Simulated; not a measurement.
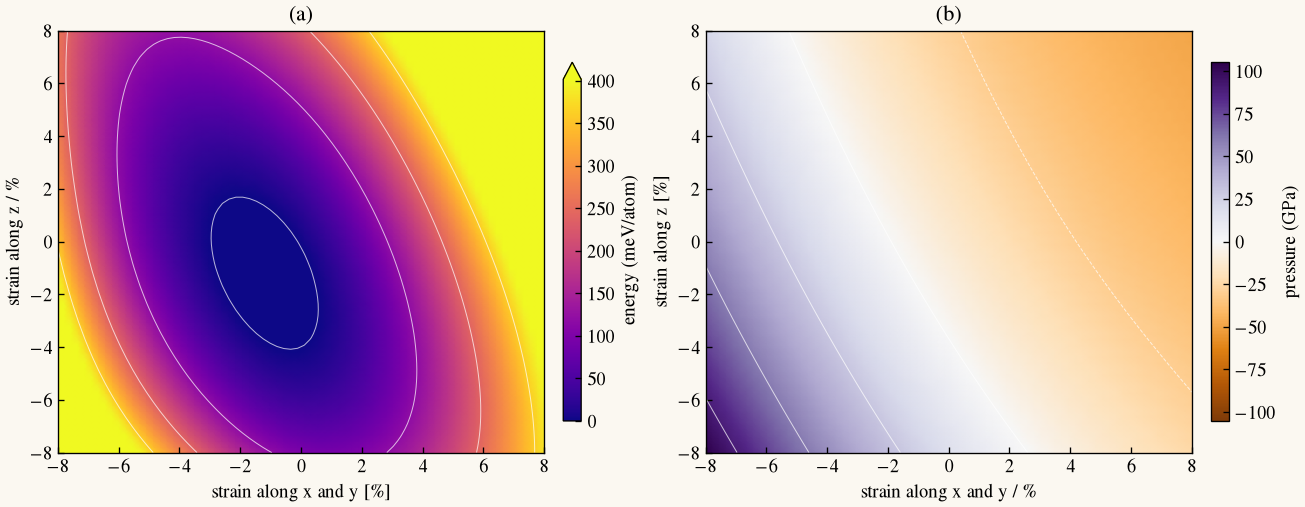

W (Im-3m, No. 229; 1 atom in the cell). The cell is strained homogeneously, by one strain along x and y and another along z, with fractional coordinates fixed (x, y and z along the cube axes). First axis: strain along x and y. Second axis: strain along z. The scan uses a 5 × 5 grid. All energies are given in meV/atom relative to the lowest grid point. The reference cell is the one listed in the database, not relaxed at this level. These are results of DFT PBEsol, scalar-relativistic, plane waves, PAW, not measurements. Settings: cutoff 420 eV, k-mesh 20×20×20, gaussian smearing 0.15 eV, no spin polarisation.

Panel (a) is the energy and panel (b) the computed pressure on the same grid.

In the figure: a smooth colour map with a few white contour lines, one colour for all values above the top of the scale. Between grid points the surface is interpolated.

How does the pressure vary over the map, and what is it at the lowest grid point?

Answer. It runs from −49 GPa at strain along x and y = 8 %, strain along z = 8 % to 105 GPa at strain along x and y = −8 %, strain along z = −8 %. At the lowest grid point, strain along x and y = 0 %, strain along z = −4 %, it is 1 GPa.
